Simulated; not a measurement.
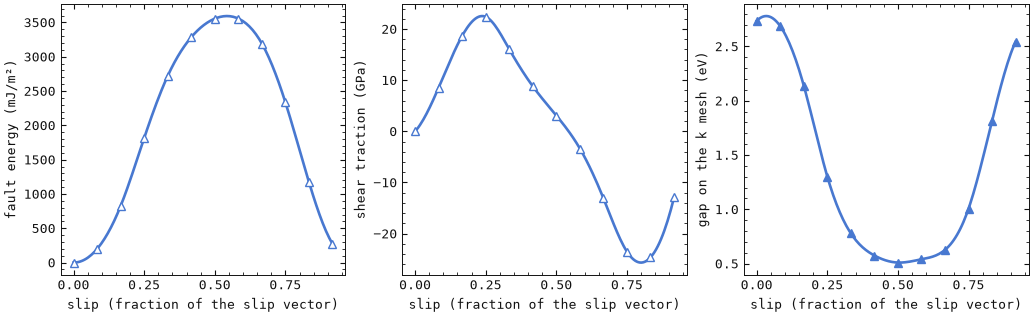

Fault energy, shear traction and gap on the k mesh against slip for Nb₂O₅, space group C2/m (No. 12).

The highest fault energy among the points, the barrier to rigid slip along this vector, is 3560 mJ/m² at slip 0.583; no local minimum, hence no metastable fault, shows among the points. The shear traction goes from 0.00 GPa at slip 0.0000 to −12.93 GPa at 0.9167, not monotonically, with a high of 22.39 GPa at 0.2500 and a low of −24.65 GPa at 0.8333. The gap on the k mesh stays open and runs from 2.735 eV at slip 0.0000 to 2.544 eV at 0.9167, with its least value, 0.510 eV, at 0.5000. The spacing at cut is 1.89 Å.

Calculation: rigid slide of a crystal across a plane by tilting cell vector c, one fault a cell, unrelaxed, by plane-wave density functional theory with PAW datasets, free energies less that of the undisturbed cell; scalar-relativistic. Level: r2SCAN, no spin polarisation.

wave cutoff 500 eV; k mesh 6×6×2; occupations Gaussian; smearing width 0.05 eV; k shift (0, 0, 0) (mesh steps); start relaxed; height of the cut 0 (fraction of cell vector c); slip vector (1, -1) (multiples of cell vectors a and b).

The given structure:
```xyz
14
Lattice="0.0536 0.0000 -3.9824 0.0000 3.8239 0.0000 12.8949 0.0000 0.0154" Properties=species:S:1:pos:R:3 pbc="T T T"
Nb   10.0674    0.0000   -0.2529
Nb    3.6199    1.9119   -0.2606
Nb    0.9933    0.0000   -3.7164
Nb    7.4408    1.9119   -3.7087
O    10.0598    0.0000   -2.0272
O     3.6124    1.9119   -2.0349
O     1.0009    0.0000   -1.9420
O     7.4483    1.9119   -1.9343
O    12.0046    0.0000   -3.9681
O     5.5571    1.9119   -3.9758
O     7.9398    0.0000   -3.9572
O     1.4923    1.9119   -3.9648
O     3.1209    0.0000   -0.0121
O     9.5684    1.9119   -0.0044
```

Timing: 12 of the runs behind this (r2SCAN single point; inputs of 14 atoms) needed 11 to 27 s of wall time each (median 22 s), on 2 threads of Intel Xeon 6975P-C (Granite Rapids). Launch command: `dft run input.yaml --threads 2 --pin off --max-ram 5120MiB --backend cpu --events-out ev --progress --plain --runs-dir out`. The hosts were shared with other jobs. The program was a development build.
